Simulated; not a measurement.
A periodic structure is given below.

```
Se Ni
1.0
     6.02812    0.00000    0.00000
    -3.01406    5.22051    0.00000
     0.00000    0.00000    7.24884
Se Ni
6 9
Cartesian
  0.0000 0.0000 5.3642
  0.0000 0.0000 1.8846
  3.0141 1.7402 0.5317
  3.0141 1.7402 4.3009
  0.0000 3.4803 2.9479
  0.0000 3.4803 6.7172
  1.5257 1.7402 2.4163
  3.7582 0.4512 2.4163
  3.7582 3.0291 2.4163
  -1.4883 3.4803 4.8326
  0.7442 2.1914 4.8326
  0.7442 4.7693 4.8326
  4.5398 0.0000 0.0000
  3.7582 3.9316 0.0000
  0.7442 1.2889 0.0000
```

> Work out the structure from the coordinates.

Chemical formula Ni3Se2. It takes space group R32 (No. 155) on a rhombohedral (trigonal R) lattice. Content of the cell: 9 Ni, 6 Se (Z = 3). The Se atoms are each bonded to six Ni at 2.37 to 2.40 Å. Each Ni has four Se in a distorted tetrahedral arrangement at 2.37 to 2.40 Å. Some metal-metal contacts may not be counted. The bonds build a three-dimensional framework.

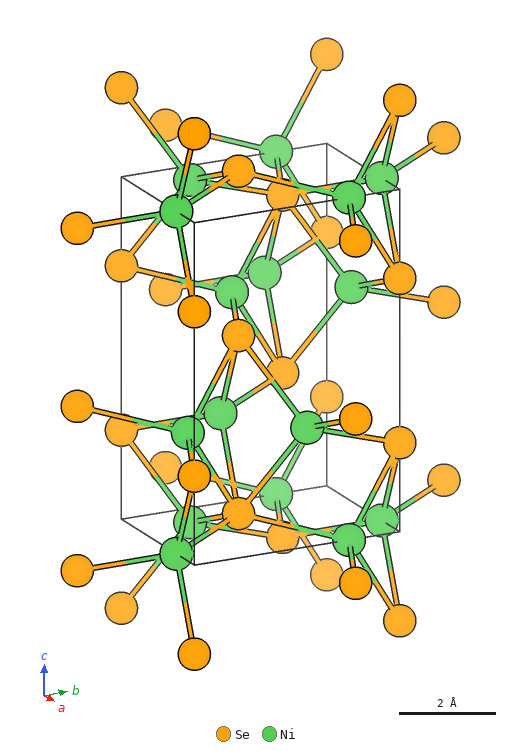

View slightly off an axis, drawn as a ball-and-stick model. The lines enclose the conventional unit cell; boundary atoms appear with their images. A few atoms beyond the faces are included. Colours: nickel green, selenium orange.

The initial geometry was a structure as deposited in the Crystallography Open Database. Earlier steps of the study may have refined or changed the cell and positions. It was run through an electronic-structure code as a DFT input.

The run behind this (5 atoms in its input) needed 14 s on 4 threads of AMD EPYC 9R45 (Zen 5), with a peak memory of 1 GiB. Launch command: `dft run input.yaml --threads 4 --pin off --max-ram 9216MiB --backend cpu --events-out ev --progress --plain --runs-dir out`. The host was shared, and the program was a development build.
